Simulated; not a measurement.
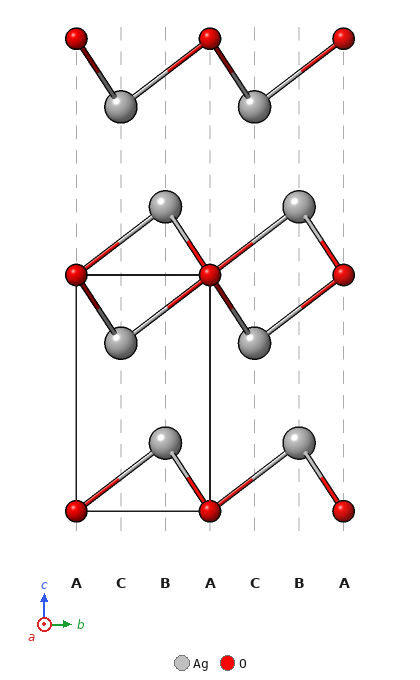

Projection along an edge of the hexagonal mesh, stacking direction c upwards. The dashed lines mark the three columns A (0, 0), B (1/3, 2/3) and C (2/3, 1/3). The sequence starts with the first layer at or above the cell's origin.

System Ag₂O (space group P-3m1, No. 164); source of the atomic positions: a calculation's input that goes back to an entry of the Crystallography Open Database (an earlier step may have relaxed or displaced it).

**Read off the stacking sequence over one period.**

O(A) – Ag(B) – Ag(C) (three layers in 4.87 Å).

Heights of the layers:

```tsv
layer	atoms (column)	height (Å)	to next (Å)
1	O(A)	0.00	1.41
2	Ag(B)	1.41	2.06
3	Ag(C)	3.47	1.41
```

The PBE single point behind this (3 atoms in its input) needed 0.67 s of wall time on 4 threads of Arm Neoverse V1, with a peak memory of 0.32 GiB. The host was shared, so the time is rough. The program was a development build.
